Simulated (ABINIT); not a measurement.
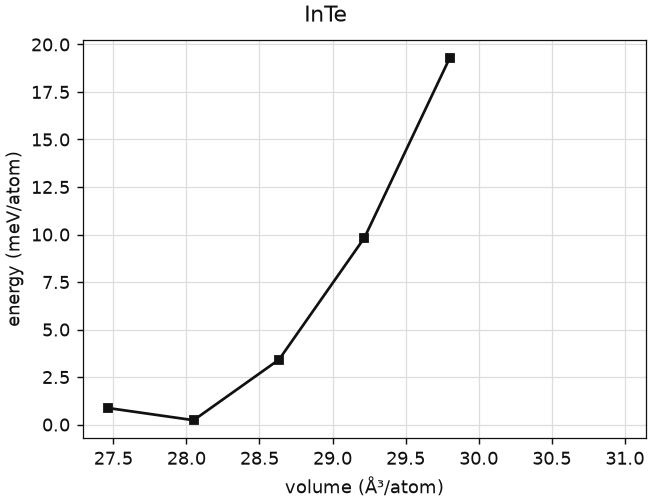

The plot gives the computed energy against volume for InTe, space group Fm-3m (No. 225).

Cell as given: a = 4.356 Å, b = 4.356 Å, c = 4.356 Å, α = 60.00°, β = 60.00°, γ = 60.00°; 2 atoms.

Computed with ABINIT 10.8.3: plane-wave DFT, no spin polarisation; energies at scaled volumes of the given cell, shape and fractions fixed, counted from the fit's minimum, third-order Birch-Murnaghan fit. Level: LDA.

- k mesh: 8×8×8
- occupations: Fermi–Dirac
- smearing width: 0.05 eV
- potentials: HGH LDA
- wave cutoff: 435.4 eV

The points at volume 30.39 Å³/atom and 30.97 Å³/atom are left out of the plot. What values does the calculation give there?

```csv
volume (Å³/atom),energy (meV/atom)
30.39,31.29
30.97,45.50
```

Note: pressures at fixed basis lie under the slope of the energies; the cutoff is too low for a sound stress, which is left out.

The LDA equation of state behind this (2 atoms in its input) took 41 s (wall time) on one thread of Arm Neoverse V1. Command: `abinit run.abi > log 2>&1`. The host was shared, so the time is rough.
